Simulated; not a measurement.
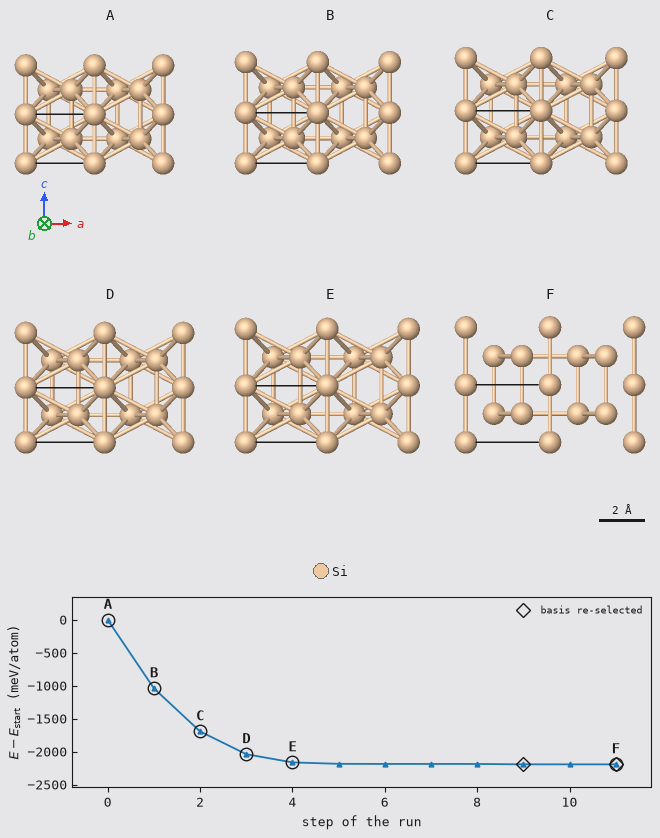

Frames of a relaxation of solid Si (a generated structure, set up in P6/mmm) (coarse preliminary run), marked on the history of the run. Style: ball-and-stick. Shown: the cell of the calculation, repeated 2 × 1 × 2 with one cell outlined, along the b axis.

Case: Ti → Si on all its sites, cell and atoms relaxed.

Computed with DFT r2SCAN, scalar-relativistic, plane waves, PAW.

Input file:
```yaml
crystal:
  lattice:
    - [3.5712635602, 0.0, 0.0]
    - [-1.7856317801, 3.0928049668, 0.0]
    - [0.0, 0.0, 2.2082335313]
  atoms:
    - { symbol: Si, position: [0.0, 0.0, 0.0] }
    - { symbol: Si, position: [0.3333333333, 0.6666666667, 0.5] }
    - { symbol: Si, position: [0.6666666667, 0.3333333333, 0.5] }
basis:
  ecutwfc: 500
kpoints:
  mp_grid: { grid: [6, 6, 8] }
hamiltonian:
  xc: r2scan
scf:
  occupations: { method: gaussian, width: 0.1 }
output:
  forces: true
  stress: true
  eigenvalues: true
relax:
  adjacent_minimum: "off"
  f_tol: 0.05
  max_steps: 60
  cell: { stress_tol: 0.5 }
```

Command:
```bash
dft run input.yaml --threads 1 --pin off --max-ram 2560MiB --backend cpu --events-out ev --progress --plain --runs-dir out
```

Describe the path.

No atom moves by more than 0.005 Å relative to the cell. The drawn cell changes as follows: a = b 3.571 → 4.379 Å (+22.6 %), c 2.208 → 2.592 Å (+17.4 %); the volume changes by +76.5 %. Some distances before and after: Si2–Si3 3.021 → 3.621 Å, Si1–Si2 2.339 → 2.841 Å, Si2–Si3 (another image) 2.062 → 2.528 Å, Si1–Si1 2.208 → 2.592 Å. The space group stays P6/mmm (No. 191). Over 9 accepted moves (11 points after the start) the energy falls by 2192 meV per atom. All forces vanish by symmetry, so only the cell relaxes. The pressure goes from 188.76 to 0.08 GPa. At 2 points the geometry stayed and the basis and grid were re-selected for the new cell (energy shift of 5.7 meV per atom at most each time). Energy changes below include the shifts from bases selected anew. From step 0 to 1: volume +13.8 %, energy −1039 meV per atom. From step 1 to 2: volume +13.9 %, energy −653 meV per atom. From step 2 to 3: volume +13.4 %, energy −346 meV per atom. From step 3 to 4: volume +11.0 %, energy −124 meV per atom. From step 4 to 11: volume +8.2 %, energy −29.8 meV per atom.

```json
{"step": "0", "E − E(0), meV/atom": "0.00", "pressure, GPa": "188.76", "volume, Å³/atom": "8.130", "note": ""}
{"step": "1", "E − E(0), meV/atom": "-1039.19", "pressure, GPa": "109.85", "volume, Å³/atom": "9.251", "note": ""}
{"step": "2", "E − E(0), meV/atom": "-1692.23", "pressure, GPa": "57.13", "volume, Å³/atom": "10.534", "note": ""}
{"step": "3", "E − E(0), meV/atom": "-2037.94", "pressure, GPa": "24.32", "volume, Å³/atom": "11.942", "note": ""}
{"step": "4", "E − E(0), meV/atom": "-2161.82", "pressure, GPa": "7.57", "volume, Å³/atom": "13.257", "note": ""}
{"step": "5", "E − E(0), meV/atom": "-2183.68", "pressure, GPa": "-0.41", "volume, Å³/atom": "14.304", "note": ""}
{"step": "6", "E − E(0), meV/atom": "-2185.29", "pressure, GPa": "-0.01", "volume, Å³/atom": "14.276", "note": ""}
{"step": "7", "E − E(0), meV/atom": "-2185.53", "pressure, GPa": "-0.22", "volume, Å³/atom": "14.333", "note": ""}
{"step": "8", "E − E(0), meV/atom": "-2185.71", "pressure, GPa": "0.12", "volume, Å³/atom": "14.272", "note": ""}
{"step": "9", "E − E(0), meV/atom": "-2191.45", "pressure, GPa": "0.54", "volume, Å³/atom": "14.272", "note": "same geometry, new basis"}
{"step": "10", "E − E(0), meV/atom": "-2191.63", "pressure, GPa": "0.08", "volume, Å³/atom": "14.349", "note": ""}
{"step": "11", "E − E(0), meV/atom": "-2191.63", "pressure, GPa": "0.08", "volume, Å³/atom": "14.349", "note": "same geometry, new basis"}
```

Cost: a run of the r2SCAN cell relaxation behind this (3 atoms in its input) took 12 s (wall time) on one thread of Intel Xeon 6975P-C (Granite Rapids), with a peak memory of 0.44 GiB. The host was shared, so the time is rough. The program was a development build.
